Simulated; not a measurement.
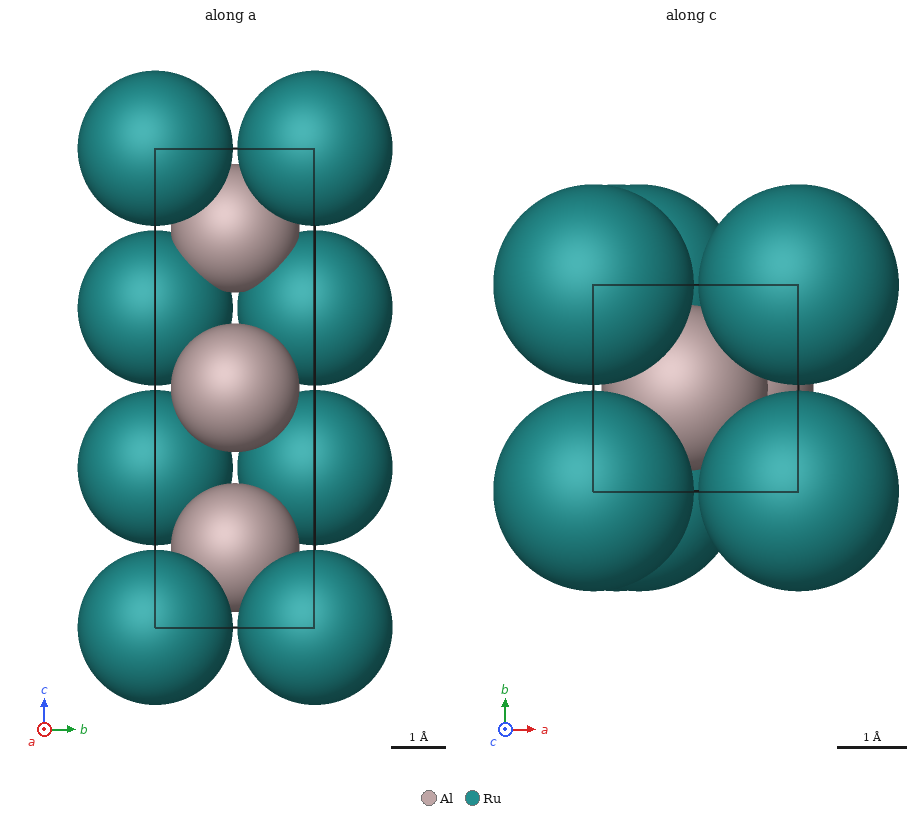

A space-filling picture of a crystal structure, seen along the a axis and along the c axis. The conventional unit cell is outlined; an atom on or near a face, edge or corner is repeated at each equivalent position.

AlRu, space group Pm (No. 6), a = 3.00 Å, b = 3.00 Å, c = 9.07 Å, α = 90.00°, β = 96.34°, γ = 90.00°.

Level of theory and settings: DFT PBE, scalar-relativistic, plane waves, PAW, a kinetic-energy cutoff of 420 eV, k-points about 0.11 Å⁻¹ apart, Gaussian smearing of 0.15 eV, no spin polarisation.

**Metal or not?**

A metal: bands cross the Fermi level.

**What pressure does the calculation give for this cell?**

The computed pressure is 8.4 GPa (compressed: it would expand). The stress isn't hydrostatic: its largest component is 14.9 GPa in size.

Provenance: a structure as deposited in the Crystallography Open Database. The cell was then strained or its atoms displaced on purpose. The program was used for an electronic-structure calculation on it.

At this level of theory the cell isn't at rest (compressed, at 8 GPa and force components up to 4.6 eV/Å), so its distances can differ from those at equilibrium, the more so the softer the solid.

Run time: the PBE single point behind this (6 atoms in its input) took 73 s of wall time on 2 threads of Arm Neoverse V2, with a peak memory of 1.6 GiB. Launch command: `dft run input.yaml --threads 2 --pin off --max-ram 5120MiB --backend cpu --events-out ev --progress --plain --runs-dir out`. The host was shared, so the time is rough. The program was a development build.
